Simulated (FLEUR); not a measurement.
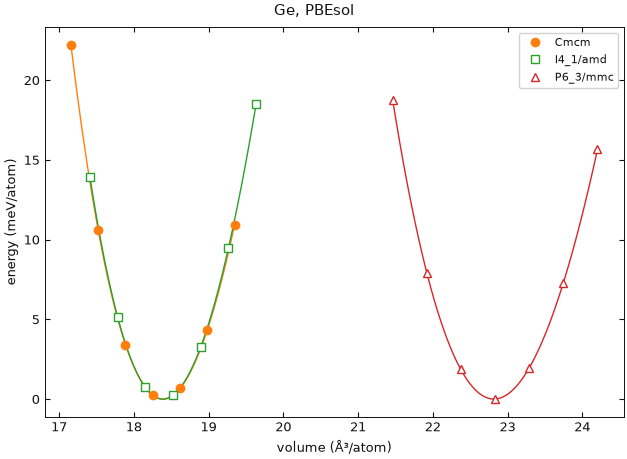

Energy against volume, with one curve for each structure, for Ge. Each energy curve has its own zero, so the curves don't rank the structures.

Settings that differ: Cmcm: k mesh 10×10×6; I4_1/amd: k mesh 11×11×11; P6_3/mmc: k mesh 8×8×4.

The fitted equilibrium volumes, smallest first, are I4_1/amd 18.387, Cmcm 18.389, P6_3/mmc 22.818 Å³/atom. The fitted bulk moduli, smallest first, are P6_3/mmc 66.6, Cmcm 76.6, I4_1/amd 78.5 GPa.

Method: all-electron LAPW DFT, no spin polarisation; energies at scaled volumes of the given cell, shape and fractions fixed, counted from the fit's minimum, third-order Birch-Murnaghan fit (FLEUR MaX-R8.1 (later development tree)). Level: PBEsol.

| setting | value |
| --- | --- |
| occupations | Fermi–Dirac |
| smearing width | 0.05 eV |
| potentials | all electron |

Limits of the calculation: the atomic fractions, and in a volume scan the shape, are frozen while scaling, which makes layered, chain and framework solids too stiff.
